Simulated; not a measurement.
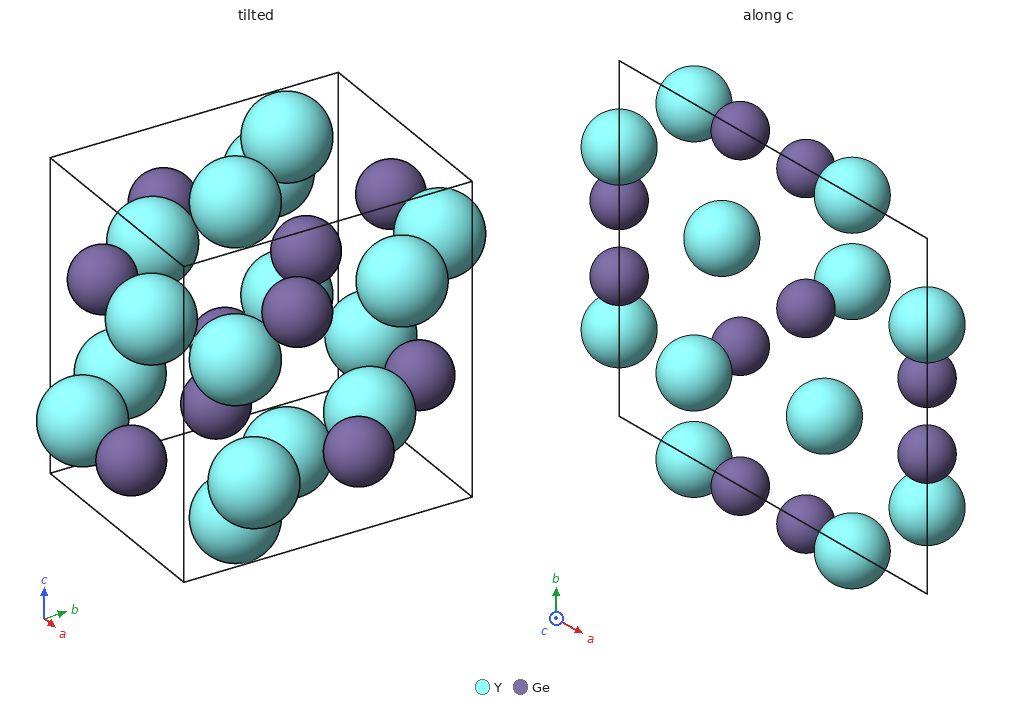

Crystal structure, spheres-only style, seen slightly off an axis and along the c axis. One conventional unit cell is framed, with atoms on its boundary repeated.

Q: What is the formula unit?

A: Y₅Ge₃. The cell holds 10 Y, 6 Ge, counting shared atoms by their share.

Q: Identify the Bravais lattice.

A: Primitive hexagonal.

Q: State the space group and its number.

A: P6_3/mcm (No. 193), with Y on 6g, Y on 4d and Ge on 6g.

Origin of the cell: a structure listed in the Materials Project. Earlier steps of the study may have refined or changed the cell and positions. It went into a calculation with the program.

Run time: the PBE single point behind this (16 atoms in its input) took 21 s of wall time on one thread of Arm Neoverse V2, with a peak memory of 0.8 GiB. The host was shared with other jobs. The program was a development build.
